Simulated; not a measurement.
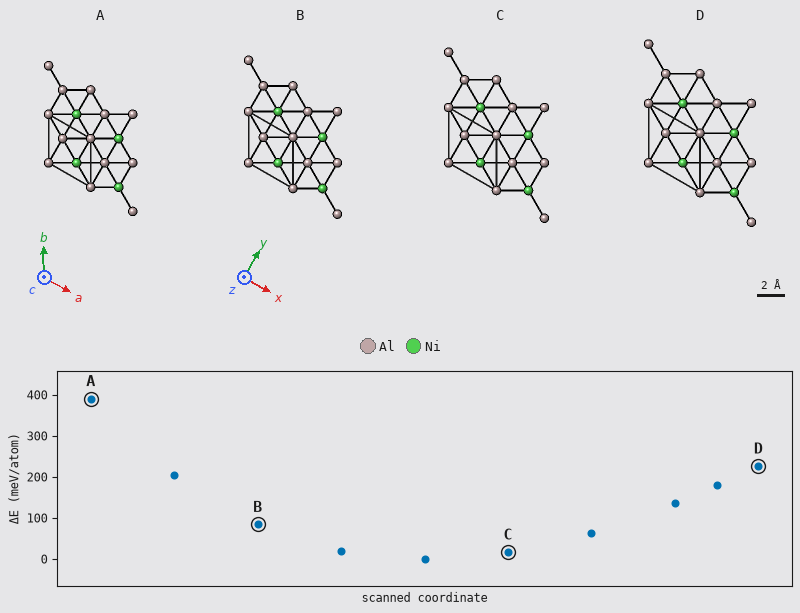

Frames of a one-coordinate scan of solid Al3Ni2 (P-3m1). x, y and z are the Cartesian axes of the input. A ball-and-stick model of the cell of the calculation, repeated 2 × 2 × 1 with one cell outlined, seen along the c axis.

Level of theory: DFT PBEsol, scalar-relativistic, plane waves, PAW. Settings: plane-wave cutoff 420 eV; k-point mesh 12 × 12 × 10; occupations gaussian; smearing width 0.15 eV; no spin polarisation. Energies (free energies at the smearing named) are counted from the relaxed crystal.

> Which coordinate changes from frame to frame?

The cell is strained equally along x and y, with the atoms kept at their fractional coordinates. In the frames the strain is −0.10 (A), −0.05 (B), 0.025 (C), 0.10 (D). Of the computed points the lowest is at the strain 0.00, 0 meV/atom. At the ends of the scan the energy is 391 meV/atom (−0.10) and 227 meV/atom (0.10). The distortion keeps the space group P-3m1. At the strain −0.10 the cell of the drawing goes a 4.003 → 3.603 Å, b 4.003 → 3.603 Å.

Timing: 10 of the runs behind this (PBEsol single point; inputs of 5 atoms) took 13 to 27 s of wall time each (median 16 s), on one thread of Arm Neoverse V2. Launch command: `dft run input.yaml --threads 1 --pin off --max-ram 2560MiB --backend cpu --events-out ev --progress --plain --runs-dir out`. The hosts were shared, and the program was a development build.
